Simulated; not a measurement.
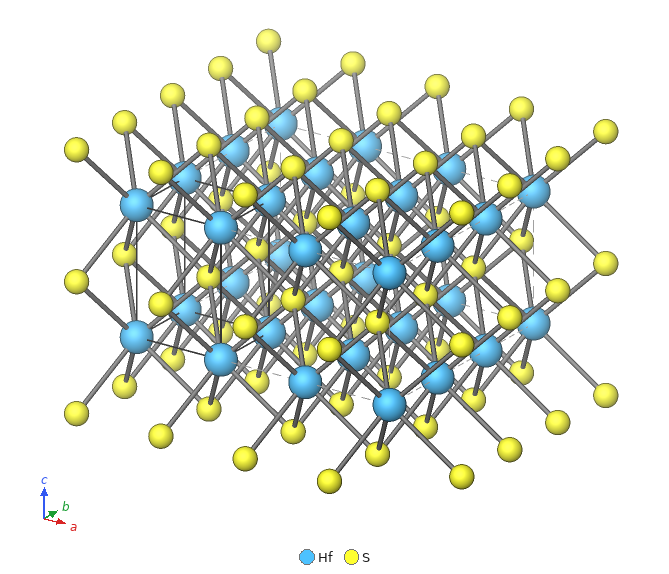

Structure drawing (ball-and-stick), viewed slightly off an axis. Solid lines give the conventional unit cell, repeated here 3×3×1 times. Some atoms of the next cells are drawn as well. Cell: a = 3.473 Å, b = 3.473 Å, c = 3.504 Å, α = 90.00°, β = 90.00°, γ = 120.00°.

Give a description of the structure.

- The material is HfS.
- The symmetry is that of P-6m2 (No. 187), on a primitive hexagonal lattice.
- The prototype is tungsten carbide (WC) type.
- It has 2 atoms to the cell (1 Hf, 1 S).
- The coordination shell of Hf holds six S in a trigonal prismatic arrangement at about 2.7 Å. The S atoms are each bonded to six Hf in a trigonal prismatic arrangement at about 2.7 Å. Not all metal-metal contacts are counted.
- The bonds build a three-dimensional framework.

The initial geometry was a structure listed in the Materials Project. It was relaxed at fixed volume with the program, DFT PBE, scalar-relativistic, plane waves, PAW.

At this level of theory the cell isn't at rest (stretched, at -8 GPa), so its distances can differ from those at equilibrium, the more so the softer the solid.

A run of the PBE fixed-volume relaxation behind this (2 atoms in its input) took 36 s (wall time) on one thread of Intel Xeon at 2.7 GHz, with a peak memory of 0.44 GiB. Launch command: `dft run input.yaml --threads 1 --pin off --max-ram 2560MiB --backend cpu --events-out ev --progress --plain --runs-dir out`. The host was shared, so the time is rough. The program was a development build.
